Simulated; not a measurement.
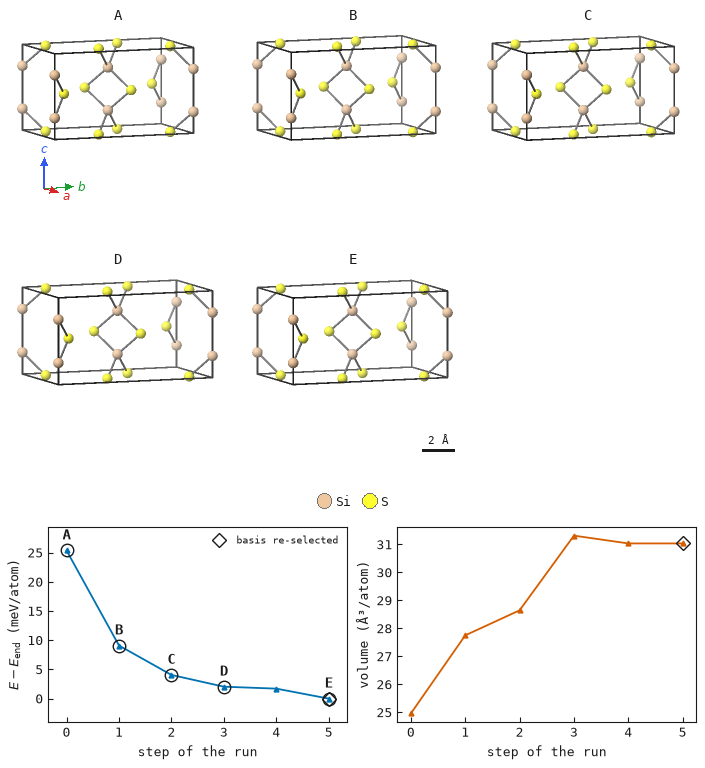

Frames of a relaxation of solid SiS$_{2}$ (set up in Ibam) (coarse preliminary run), marked on the history of the run. The picture is a ball-and-stick view of the conventional cell (2 times the calculation's cell), seen slightly off an axis. Lengths and directions refer to the drawn axes.

Method: DFT PBE, scalar-relativistic, plane waves, PAW. Settings: plane-wave cutoff 420 eV; k-point mesh 4 × 4 × 4; occupations gaussian; smearing width 0.1 eV; no spin polarisation; cell and atoms relaxed; force threshold 0.04 eV/Å; at most 70 steps.

### What happens along the run?

Over 4 accepted moves (5 points after the start) the energy falls by 25.4 meV per atom. The largest force component goes from 0.44 to 0.0046 eV/Å. The pressure goes from −0.27 to 0.07 GPa. The SCF was repeated once at an unchanged geometry on a basis and grid sized afresh for the cell, which shifted the energy by 1.7 meV per atom at most. The largest moves relative to the cell, 0.22 Å, are those of S atoms. Si stays in place. Cell: a 5.650 → 6.255 Å (+10.7 %), b 9.570 → 10.645 Å (+11.2 %), c 5.540 → 5.593 Å (+1.0 %). Volume +24.3 %. Among the contacts that change: S–Si 2.162 → 2.149 Å. Bond angles that change, for instance: S–Si–S 110.9° → 114.6°, S–Si–S 117.6° → 115.5°. The space group stays Ibam (No. 72). Energy changes below include the shifts from bases selected anew. From step 0 to 1: S atoms move most (0.12 Å), volume +11.2 %, energy −16.3 meV per atom. From step 1 to 2: S atoms move most (0.02 Å), volume +3.2 %, energy −5.0 meV per atom. From step 2 to 3: S atoms move most (0.07 Å), volume +9.3 %, energy −2.0 meV per atom. From step 3 to 5: S atoms move most (0.02 Å), volume −0.9 %, energy −2.0 meV per atom.

```csv
step,"E − E(0), meV/atom","largest force component, eV/Å","pressure, GPa","volume, Å³/atom",note
0,0.00,0.4400,-0.27,24.963,
1,-16.28,0.1698,0.45,27.753,
2,-21.32,0.0791,0.33,28.648,
3,-23.34,0.0721,-0.38,31.317,
4,-23.67,0.0058,-0.01,31.038,
5,-25.38,0.0046,0.07,31.038,"same geometry, new basis"
```

A run of the PBE cell relaxation behind this (6 atoms in its input) took 25 s on one thread of Arm Neoverse V1, with a peak memory of 0.43 GiB. Command: `dft run input.yaml --threads 1 --pin off --max-ram 2560MiB --backend cpu --events-out ev --progress --plain --runs-dir out`. The host was shared with other jobs. The program was a development build.
